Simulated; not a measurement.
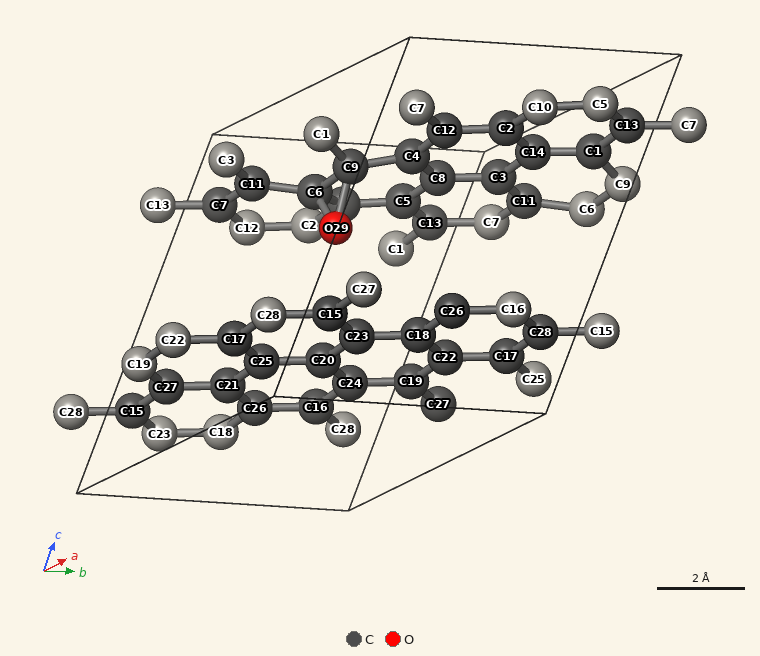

Fig. 1: The structure as given in the input (ball-and-stick view of the cell of the calculation, seen at an oblique angle; neighbours outside the cell are drawn fainter; atoms are numbered from 1 in the order of the input). Near neighbours in the crystal (not all of them lie inside the picture): C has 3 C at 1.39 to 1.46 Å; C has 3 C at 1.46 to 1.50 Å and 1 O at 1.46 Å; O has 2 C at 1.46 Å.

**C28O: nudged elastic band (part 1 of 3)**

The run: nudged elastic band of C28O (defect cell, 29 atoms in the cell). Method and program: DFT PBE, scalar-relativistic, plane waves, PAW, no spin polarisation.

The structure derives from a Materials Project entry. It belongs to a series of runs on one base structure; here: climbing-image band for the jump of O by 1.21 A. Figures and captions count atoms from 1; the log counts them from 0 in places.

**What the program printed**
```
Warning: neb: disabling space-group detection — the band's intermediate images generally break the endpoint symmetry, so no spatial operation reduces the k-mesh or symmetrises the density, except that a semilocal band can use its path's symmetry ahead of convergence; time reversal is kept, so that k and −k are solved as one point where they differ and the mesh holds both, and exact exchange and, on two spinor components, a DFT+U term hold to it where the run has them: on two components no moment then forms, and a state that bears one, which a typed moment (crystal.atoms[].spin; refused beside efield: under a hybrid functional) reaches, can lie lower, under hf by electronvolts; crystal.symmetry.detect: false (a key that needs symmetry detection or time reversal refuses this as the deck is read) with time_reversal: false beside it drops time reversal too
Engine: dft, x86_64-unknown-linux-gnu
Pseudopotentials: kind: paw
Pseudopotential: C, paw, valence charge 4, recommended cutoff 420 eV (normal), C.paw
Pseudopotential: O, paw, valence charge 6, recommended cutoff 420 eV (normal), O.paw
Functional definition: PBE
  parameter kappa = 0.804
  parameter beta = 0.06672455060314922
  exchange = pbe_x(kappa = kappa, mu = beta*pi^2/3)
  correlation = pbe_c(beta = beta)
parallel-image band execution: 3 concurrent image workers
NEB image 0
Crystal: 29 atoms, lattice volume = 316.275 Å³
Basis set: ecut = 420 eV, 6125 PW (Γ), exchange–correlation on 90×90×128 points (8 copies of the dense FFT grid, shifted against one another)
Bands: 88, of which v1, the nominal top of the filled ones, is band 59 counted from 1 (58 counted from 0)
Symmetry: 1 space group operations
k-points: 36 of 64 (time reversal used)
Non-local potential: C, projectors of the file, l = 0: 2, l = 1: 2, l = 2: 1
Non-local potential: O, projectors of the file, l = 0: 2, l = 1: 2, l = 2: 1
PAW form: soft (Blöchl's): semilocal exchange-correlation on the pseudo side does not see the compensation charge
PAW one-centre angular grid: C, 110 points (default); XC on 64 Gauss nodes
PAW one-centre angular grid: O, 110 points (default); XC on 64 Gauss nodes
Initial density: superposition of atomic densities (neutral atoms: chi_scale 0, normalization atom), corrected by the library's trained network
Initial wavefunctions: pseudopotential atomic-orbital guess
Functional: x = pbe(κ = 0.804, μ = 0.2195149727645171), c = pbe(β = 0.06672455060314922)
SCF iter   1: F=—  HF=-7590.493554 eV  |F-HF|=—  |Δ(HF+E_count)|=         —  Δρ=7.58e-3  dr2=2.21e-1  ethr=1.77e-3  ⟨swp⟩=11.6  Hψ=19732  notcnv=0  defer=375
preconditioner: auto → Resta (q_TF=auto, 2.315 Å⁻¹)  ε∞=3.2  [insulator: Δε(μ)=0.160 eV  Ē_g=15.330 eV  σ=0.100 eV  W_gap=0.74  n_scr=72 (ndim 8)  ℏωp=22.7 eV  f_vac=0.216  D(μ)=0.71/eV (n_scr^D=0)  ε∞_Penn≈3.2]
SCF iter   2: F=—  HF=-7590.451900 eV  |F-HF|=—  |Δ(HF+E_count)|=   4.17e-2  Δρ=3.73e-3  dr2=4.04e-2  ethr=1.87e-4  ⟨swp⟩=2.0  Hψ=4982  notcnv=0  defer=631
SCF iter   3: F=—  HF=-7590.447671 eV  |F-HF|=—  |Δ(HF+E_count)|=   4.23e-3  Δρ=1.76e-3  dr2=1.28e-2  ethr=3.42e-5  ⟨swp⟩=2.0  Hψ=4590  notcnv=0  defer=631
SCF iter   4: F=—  HF=-7590.446127 eV  |F-HF|=—  |Δ(HF+E_count)|=   1.54e-3  Δρ=5.94e-4  dr2=2.20e-3  ethr=1.09e-5  ⟨swp⟩=2.0  Hψ=4591  notcnv=0  defer=631
SCF iter   5: F=—  HF=-7590.445792 eV  |F-HF|=—  |Δ(HF+E_count)|=   3.35e-4  Δρ=2.32e-4  dr2=4.01e-4  ethr=1.87e-6  ⟨swp⟩=2.0  Hψ=4823  notcnv=0  defer=701
SCF iter   6: F=—  HF=-7590.445700 eV  |F-HF|=—  |Δ(HF+E_count)|=   9.22e-5  Δρ=9.61e-5  dr2=4.31e-5  ethr=3.40e-7  ⟨swp⟩=2.0  Hψ=3953  notcnv=0  defer=710
SCF iter   7: F=—  HF=-7590.445418 eV  |F-HF|=—  |Δ(HF+E_count)|=   2.82e-4  Δρ=3.15e-5  dr2=4.76e-6  ethr=3.66e-8  ⟨swp⟩=2.0  Hψ=4765  notcnv=0  defer=751
SCF iter   8: F=—  HF=-7590.445419 eV  |F-HF|=—  |Δ(HF+E_count)|=   6.39e-7  Δρ=1.26e-5  dr2=7.12e-7  ethr=4.03e-9  ⟨swp⟩=2.0  Hψ=4310  notcnv=0  defer=751
SCF iter   9: F=—  HF=-7590.445419 eV  |F-HF|=—  |Δ(HF+E_count)|=   3.69e-9  Δρ=8.29e-6  dr2=2.53e-7  ethr=6.04e-10  ⟨swp⟩=2.0  Hψ=4494  notcnv=0  defer=751
SCF iter  10: F=-7590.445419 eV  HF=-7590.445419 eV  |F-HF|=4.83e-9  |Δ(HF+E_count)|=   2.90e-8  Δρ=1.80e-6  dr2=1.54e-8  ethr=8.47e-11  ⟨swp⟩=4.0  Hψ=9215  notcnv=0
SCF 1 converged in 10 iterations: F = -7590.445419 eV  dr2 = 1.54e-8
  greatest PAW one-centre occupation: 0.878 electrons in one spin orbital (limit 2), on the O atom at site 28 (counted from 0), in its partial waves of l = 0
NSCF: frozen V_eff on 36 k-points
NEB image 4
SCF iter   1: F=—  HF=-7590.493291 eV  |F-HF|=—  |Δ(HF+E_count)|=         —  Δρ=7.57e-3  dr2=2.21e-1  ethr=1.77e-3  ⟨swp⟩=11.4  Hψ=19663  notcnv=0  defer=382
SCF iter   2: F=—  HF=-7590.451898 eV  |F-HF|=—  |Δ(HF+E_count)|=   4.14e-2  Δρ=3.72e-3  dr2=4.03e-2  ethr=1.87e-4  ⟨swp⟩=2.0  Hψ=4982  notcnv=0  defer=631
SCF iter   3: F=—  HF=-7590.447668 eV  |F-HF|=—  |Δ(HF+E_count)|=   4.23e-3  Δρ=1.75e-3  dr2=1.27e-2  ethr=3.42e-5  ⟨swp⟩=2.0  Hψ=4581  notcnv=0  defer=631
SCF iter   4: F=—  HF=-7590.446139 eV  |F-HF|=—  |Δ(HF+E_count)|=   1.53e-3  Δρ=5.98e-4  dr2=2.21e-3  ethr=1.08e-5  ⟨swp⟩=2.0  Hψ=4582  notcnv=0  defer=631
SCF iter   5: F=—  HF=-7590.445814 eV  |F-HF|=—  |Δ(HF+E_count)|=   3.25e-4  Δρ=2.33e-4  dr2=4.04e-4  ethr=1.87e-6  ⟨swp⟩=2.0  Hψ=4939  notcnv=0  defer=703
SCF iter   6: F=—  HF=-7590.445712 eV  |F-HF|=—  |Δ(HF+E_count)|=   1.02e-4  Δρ=9.62e-5  dr2=4.33e-5  ethr=3.42e-7  ⟨swp⟩=2.0  Hψ=3927  notcnv=0  defer=712
SCF iter   7: F=—  HF=-7590.445418 eV  |F-HF|=—  |Δ(HF+E_count)|=   2.94e-4  Δρ=3.17e-5  dr2=4.79e-6  ethr=3.67e-8  ⟨swp⟩=2.0  Hψ=4772  notcnv=0  defer=750
SCF iter   8: F=—  HF=-7590.445419 eV  |F-HF|=—  |Δ(HF+E_count)|=   6.56e-7  Δρ=1.30e-5  dr2=7.52e-7  ethr=4.06e-9  ⟨swp⟩=2.0  Hψ=4310  notcnv=0  defer=750
SCF iter   9: F=—  HF=-7590.445419 eV  |F-HF|=—  |Δ(HF+E_count)|=   5.34e-9  Δρ=8.30e-6  dr2=2.53e-7  ethr=6.37e-10  ⟨swp⟩=2.0  Hψ=4492  notcnv=0  defer=752
SCF iter  10: F=-7590.445419 eV  HF=-7590.445419 eV  |F-HF|=4.96e-9  |Δ(HF+E_count)|=   2.78e-8  Δρ=1.82e-6  dr2=1.59e-8  ethr=8.47e-11  ⟨swp⟩=4.0  Hψ=9222  notcnv=0
SCF 2 converged in 10 iterations: F = -7590.445419 eV  dr2 = 1.59e-8
[... from here on the iterations of each SCF are left out, up to the last one ...]
NSCF: frozen V_eff on 36 k-points
NEB end point (image 0): max|allowed force component| = 1.654e-2 eV/Å (the criterion of neb.relax_end_points is 1.000e-2)
NEB end point (image 4): max|allowed force component| = 1.535e-2 eV/Å (the criterion of neb.relax_end_points is 1.000e-2)
NEB image 1
preconditioner: auto → Resta (q_TF=auto, 2.315 Å⁻¹)  ε∞=3.2  [insulator: Δε(μ)=0.213 eV  Ē_g=15.275 eV  σ=0.100 eV  W_gap=0.87  n_scr=72 (ndim 8)  ℏωp=22.7 eV  f_vac=0.215  D(μ)=0.42/eV (n_scr^D=0)  ε∞_Penn≈3.2]
SCF 3 converged in 10 iterations: F = -7589.752034 eV  dr2 = 1.69e-8
NEB image 2
preconditioner: auto → Resta (q_TF=auto, 2.315 Å⁻¹)  ε∞=3.2  [insulator: Δε(μ)=0.805 eV  Ē_g=15.251 eV  σ=0.100 eV  W_gap=1.00  n_scr=72 (ndim 8)  ℏωp=22.7 eV  f_vac=0.215  D(μ)=0.00/eV (n_scr^D=0)  ε∞_Penn≈3.2]
SCF 4 converged in 10 iterations: F = -7588.875313 eV  dr2 = 2.09e-8
NEB image 3
preconditioner: auto → Resta (q_TF=auto, 2.315 Å⁻¹)  ε∞=3.2  [insulator: Δε(μ)=0.300 eV  Ē_g=15.272 eV  σ=0.100 eV  W_gap=0.97  n_scr=72 (ndim 8)  ℏωp=22.7 eV  f_vac=0.216  D(μ)=0.14/eV (n_scr^D=0)  ε∞_Penn≈3.2]
SCF 5 converged in 10 iterations: F = -7589.744849 eV  dr2 = 1.83e-8
NEB iter   1: max|band force component| = 6.695e0 eV/Å  barrier→ = 1.5701 eV  barrier← = 1.5701 eV  Δτ_max = 0.1041 Å  (50 SCF iters)
NEB image 1
Initial density: handed on by an earlier stage of this run
Initial wavefunctions: those handed on with the density
preconditioner: auto → Resta (q_TF=auto, 2.315 Å⁻¹)  ε∞=3.2  [insulator: Δε(μ)=0.197 eV  Ē_g=15.221 eV  σ=0.100 eV  W_gap=0.84  n_scr=72 (ndim 8)  ℏωp=22.7 eV  f_vac=0.218  D(μ)=0.52/eV (n_scr^D=0)  ε∞_Penn≈3.2]
SCF 6 converged in 9 iterations: F = -7590.030111 eV  dr2 = 1.28e-8
NEB image 2
preconditioner: auto → Resta (q_TF=auto, 2.315 Å⁻¹)  ε∞=3.2  [insulator: Δε(μ)=0.473 eV  Ē_g=15.153 eV  σ=0.100 eV  W_gap=1.00  n_scr=72 (ndim 8)  ℏωp=22.7 eV  f_vac=0.216  D(μ)=0.01/eV (n_scr^D=0)  ε∞_Penn≈3.2]
SCF 7 converged in 9 iterations: F = -7589.500349 eV  dr2 = 1.85e-8
NEB image 3
preconditioner: auto → Resta (q_TF=auto, 2.315 Å⁻¹)  ε∞=3.2  [insulator: Δε(μ)=0.251 eV  Ē_g=15.219 eV  σ=0.100 eV  W_gap=0.92  n_scr=72 (ndim 8)  ℏωp=22.7 eV  f_vac=0.218  D(μ)=0.28/eV (n_scr^D=0)  ε∞_Penn≈3.2]
SCF 8 converged in 9 iterations: F = -7590.027916 eV  dr2 = 1.83e-8
NEB iter   2: max|band force component| = 2.875e0 eV/Å  barrier→ = 0.9451 eV  barrier← = 0.9451 eV  Δτ_max = 0.1180 Å  (27 SCF iters)
[... from here on the SCF iterations and repeated set-up lines of each step are left out, up to the last step ...]
NEB image 1
SCF 9 converged in 9 iterations: F = -7590.050763 eV  dr2 = 1.42e-8
NEB image 2
SCF 10 converged in 9 iterations: F = -7589.724725 eV  dr2 = 1.36e-8
NEB image 3
SCF 11 converged in 9 iterations: F = -7590.052753 eV  dr2 = 1.37e-8
NEB iter   3: max|band force component| = 6.559e-1 eV/Å  barrier→ = 0.7207 eV  barrier← = 0.7207 eV  Δτ_max = 0.0691 Å  (27 SCF iters)
NEB image 1
SCF 12 converged in 9 iterations: F = -7590.092598 eV  dr2 = 1.24e-8
NEB image 2
SCF 13 converged in 9 iterations: F = -7589.772140 eV  dr2 = 4.85e-8
NEB image 3
SCF 14 converged in 8 iterations: F = -7590.093174 eV  dr2 = 9.66e-8
NEB iter   4: max|band force component| = 3.034e-1 eV/Å  barrier→ = 0.6733 eV  barrier← = 0.6733 eV  CI = image 2  Δτ_max = 0.0572 Å  (26 SCF iters)
NEB image 1
SCF 15 converged in 8 iterations: F = -7590.080201 eV  dr2 = 1.96e-8
NEB image 2
SCF 16 converged in 8 iterations: F = -7589.783189 eV  dr2 = 8.78e-9
NEB image 3
SCF 17 converged in 7 iterations: F = -7590.077938 eV  dr2 = 9.58e-8
NEB iter   5: max|band force component| = 2.044e-1 eV/Å  barrier→ = 0.6622 eV  barrier← = 0.6622 eV  CI = image 2  Δτ_max = 0.0391 Å  (23 SCF iters)
NEB image 1
SCF 18 converged in 7 iterations: F = -7590.076013 eV  dr2 = 5.59e-8
NEB image 2
SCF 19 converged in 7 iterations: F = -7589.786435 eV  dr2 = 4.97e-8
NEB image 3
SCF 20 converged in 7 iterations: F = -7590.069840 eV  dr2 = 8.14e-8
NEB iter   6: max|band force component| = 7.732e-2 eV/Å  barrier→ = 0.6590 eV  barrier← = 0.6590 eV  CI = image 2  Δτ_max = 0.0200 Å  (21 SCF iters)
NEB image 1
preconditioner: auto → Resta (q_TF=auto, 2.315 Å⁻¹)  ε∞=3.2  [insulator: Δε(μ)=0.300 eV  Ē_g=15.183 eV  σ=0.100 eV  W_gap=0.96  n_scr=72 (ndim 8)  ℏωp=22.7 eV  f_vac=0.216  D(μ)=0.23/eV (n_scr^D=0)  ε∞_Penn≈3.2]
SCF 21 converged in 7 iterations: F = -7590.065311 eV  dr2 = 3.06e-8
NEB image 2
preconditioner: auto → LDOS  [insulator: Δε(μ)=0.149 eV  Ē_g=15.106 eV  σ=0.100 eV  W_gap=0.64  n_scr=72 (ndim 8)  ℏωp=22.7 eV  f_vac=0.210  D(μ)=1.59/eV (n_scr^D=2)  ε∞_Penn≈3.3  β→1.0]
SCF 22 converged in 7 iterations: F = -7589.786962 eV  dr2 = 2.47e-8
NEB image 3
iter 1 solved again at ethr=3.00e-6 eV; its pass at ethr=3.10e-3 eV (dr2=3.54e-3 eV) is discarded
SCF iter   1: F=—  HF=-7590.058475 eV  |F-HF|=—  |Δ(HF+E_count)|=         —  Δρ=1.49e-3  dr2=3.69e-3  ethr=3.00e-6  ⟨swp⟩=2.0  Hψ=11132  notcnv=0
preconditioner: auto → Resta (q_TF=auto, 2.315 Å⁻¹)  ε∞=3.2  [insulator: Δε(μ)=0.301 eV  Ē_g=15.181 eV  σ=0.100 eV  W_gap=0.96  n_scr=72 (ndim 8)  ℏωp=22.7 eV  f_vac=0.216  D(μ)=0.23/eV (n_scr^D=0)  ε∞_Penn≈3.2]
SCF iter   2: F=—  HF=-7590.057739 eV  |F-HF|=—  |Δ(HF+E_count)|=   7.36e-4  Δρ=7.47e-4  dr2=6.02e-4  ethr=3.00e-6  ⟨swp⟩=2.8  Hψ=5041  notcnv=0
SCF iter   3: F=—  HF=-7590.057719 eV  |F-HF|=—  |Δ(HF+E_count)|=   1.96e-5  Δρ=4.13e-4  dr2=4.50e-4  ethr=5.10e-7  ⟨swp⟩=2.0  Hψ=5283  notcnv=0
SCF iter   4: F=—  HF=-7590.057648 eV  |F-HF|=—  |Δ(HF+E_count)|=   7.13e-5  Δρ=9.84e-5  dr2=2.11e-5  ethr=3.82e-7  ⟨swp⟩=2.0  Hψ=5274  notcnv=0
SCF iter   5: F=—  HF=-7590.057388 eV  |F-HF|=—  |Δ(HF+E_count)|=   2.60e-4  Δρ=2.20e-5  dr2=1.70e-6  ethr=1.79e-8  ⟨swp⟩=2.0  Hψ=4199  notcnv=0
SCF iter   6: F=—  HF=-7590.057388 eV  |F-HF|=—  |Δ(HF+E_count)|=   5.33e-9  Δρ=7.05e-6  dr2=2.03e-7  ethr=1.44e-9  ⟨swp⟩=2.0  Hψ=4897  notcnv=0
SCF iter   7: F=-7590.057389 eV  HF=-7590.057389 eV  |F-HF|=2.80e-9  |Δ(HF+E_count)|=   8.22e-8  Δρ=2.80e-6  dr2=3.22e-8  ethr=8.47e-11  ⟨swp⟩=4.0  Hψ=9288  notcnv=0
SCF 23 converged in 7 iterations: F = -7590.057389 eV  dr2 = 3.22e-8
NEB image 1
NSCF: frozen V_eff on 36 k-points
NEB image 3
NSCF: frozen V_eff on 36 k-points
NEB image 2
NSCF: frozen V_eff on 36 k-points
the search or the solves at the SCF's close seem to have found levels that the self-consistency loop had missed (the run counts 3). By its estimate they hold under 1e-12 electrons; where the run keeps them, the occupations were computed again with them
NEB iter   7: max|band force component| = 3.271e-2 eV/Å  barrier→ = 0.6585 eV  barrier← = 0.6585 eV  CI = image 2  Δτ_max = 0.0000 Å  (21 SCF iters)
```

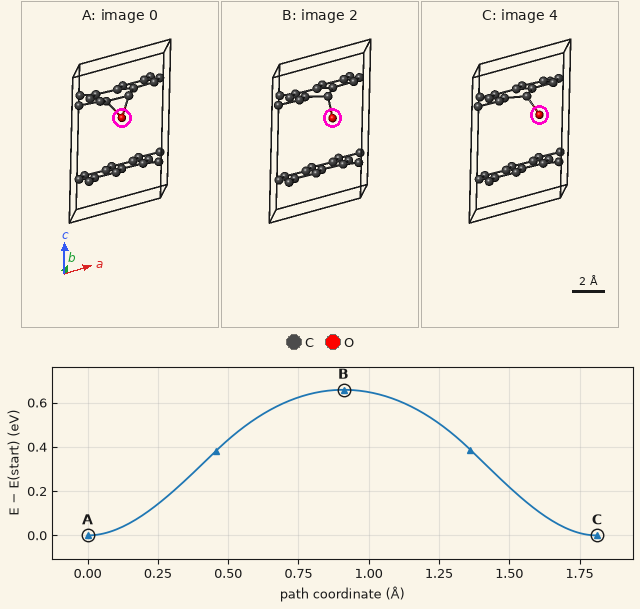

Fig. 2: Images of the last band (counted from 0; ball-and-stick, reduced simulation cell, seen at an oblique angle), with the moving atom and its periodic copies ringed, above the energy along the path; the line is a cubic interpolation that uses the forces. The highest image is number 2, 0.658 eV above the start and 0.658 eV above the end (the climbing image); start and end have the same energy. The path is 1.81 Å long, and O29 moves most (1.21 Å). The band converged in 7 iterations.

The PBE path search behind this (29 atoms in its input) took 5.1 min (wall time) on 4 threads of Intel Xeon 6975P-C (Granite Rapids), with a peak memory of 3.3 GiB. The command was `dft run input.yaml --threads 4 --pin off --max-ram 10240MiB --backend cpu --events-out ev --progress --plain --runs-dir out`. The host was shared, and the program was a development build.
